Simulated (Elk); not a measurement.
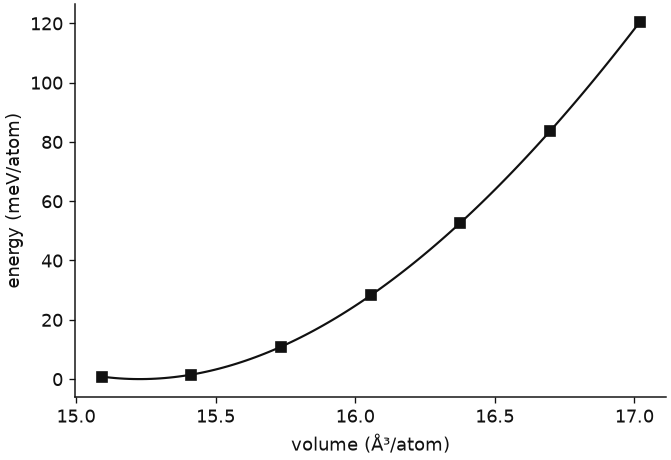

The picture above shows the energy against volume.

Calculation (Elk 11.2.3 (patched build)): all-electron LAPW DFT, no spin polarisation; energies at scaled volumes of the given cell, shape and fractions fixed, counted from the fit's minimum, third-order Birch-Murnaghan fit. Level: LDA.

### For which of these solids was it computed?
A. Rh, Fm-3m (No. 225)
B. TiW, Cmmm (No. 65)
C. GaN, F-43m (No. 216)

B, TiW: energy from 1 meV/atom to 120 meV/atom, V0 15.23 Å³/atom, B0 219 GPa. The others give: GaN, energy from 0.48 meV/atom to 53.55 meV/atom, V0 11.08 Å³/atom, B0 202 GPa; Rh, energy from 1 meV/atom to 101 meV/atom, V0 13.22 Å³/atom, B0 319 GPa.

For TiW, limits of the calculation: the atomic fractions, and in a volume scan the shape, are frozen while scaling, which makes layered, chain and framework solids too stiff.

Cost: 3 timed runs behind this (LDA equation of state) took 2.4 to 87 min of wall time each, on 2 threads of various AMD EPYC, Arm Neoverse and Intel Xeon processors. Launch command: `OMP_NUM_THREADS=2 elk`. The hosts were shared with other jobs.
